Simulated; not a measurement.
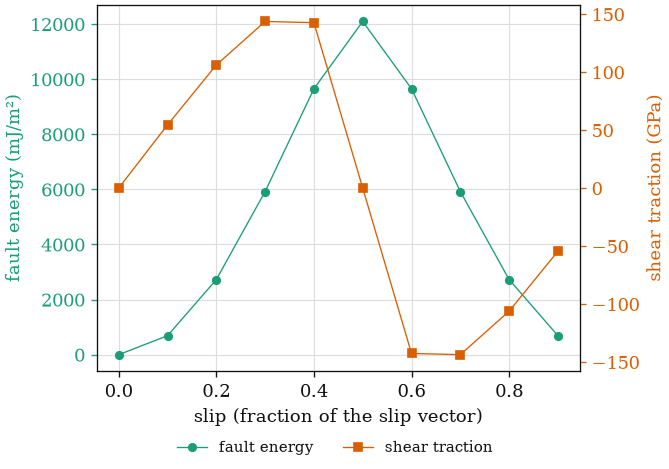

The plot gives the computed fault energy and shear traction against slip for C, space group R-3m (No. 166).

Structure:
```yaml
crystal:
  lattice:
    - [-2.51949, 0.00000, 0.00000]
    - [-1.25975, -2.18194, 0.00000]
    - [1.25975, 0.72731, 10.36682]
  atoms:
    - { symbol: C, position: [0.02483, 0.02483, 0.87418] }
    - { symbol: C, position: [0.97517, 0.97517, 0.72522] }
    - { symbol: C, position: [0.10868, 0.10868, 0.12575] }
    - { symbol: C, position: [0.89132, 0.89132, 0.47365] }
    - { symbol: C, position: [0.15837, 0.15837, 0.27480] }
    - { symbol: C, position: [0.84163, 0.84163, 0.32460] }
    - { symbol: C, position: [0.37486, 0.37486, 0.92428] }
    - { symbol: C, position: [0.62514, 0.62514, 0.67512] }
    - { symbol: C, position: [0.42532, 0.42532, 0.07566] }
    - { symbol: C, position: [0.57468, 0.57468, 0.52374] }
```

Computed with an electronic-structure code: rigid slide of a crystal across a plane by tilting cell vector c, one fault a cell, unrelaxed, by plane-wave density functional theory with PAW datasets, free energies less that of the undisturbed cell; scalar-relativistic. Level: PBE, no spin polarisation.

| setting | value |
| --- | --- |
| wave cutoff | 420 eV |
| k mesh | 10×10×3 |
| occupations | Gaussian |
| smearing width | 0.05 eV |
| k shift | (0, 0, 0) (mesh steps) |
| start | relaxed |
| height of the cut | 0 (fraction of cell vector c) |
| slip vector | (1, 0) (multiples of cell vectors a and b) |

The points at slip 0.6, 0.7, 0.8 and 0.9 follow from computed ones by symmetry.

Question: How high is the barrier to slip, and is there a metastable fault?

Answer: The highest fault energy among the points, a lower bound to the barrier to rigid slip along this vector, is 12100 mJ/m² at slip 0.5; no local minimum, hence no metastable fault, shows among the points.

Question: What does the shear traction do across the range?

Answer: It goes from 0 GPa at slip 0.0 to −54 GPa at 0.9, not monotonically, with a high of 144 GPa at 0.3 and a low of −144 GPa at 0.7.

Question: What does the calculation give for the spacing at cut?

Answer: 1.57 Å.

Keep in mind: gap closes along the scan on a mesh chosen for the insulator; odd k mesh can miss points on the zone edge.

Timing: 6 of the runs behind this (PBE single point; inputs of 10 atoms) took 3.5 to 11 s of wall time each (median 10 s), on 2 threads of Arm Neoverse V1. Launch command: `dft run input.yaml --threads 2 --pin off --max-ram 5120MiB --backend cpu --events-out ev --progress --plain --runs-dir out`. The hosts were shared with other jobs. The program was a development build.
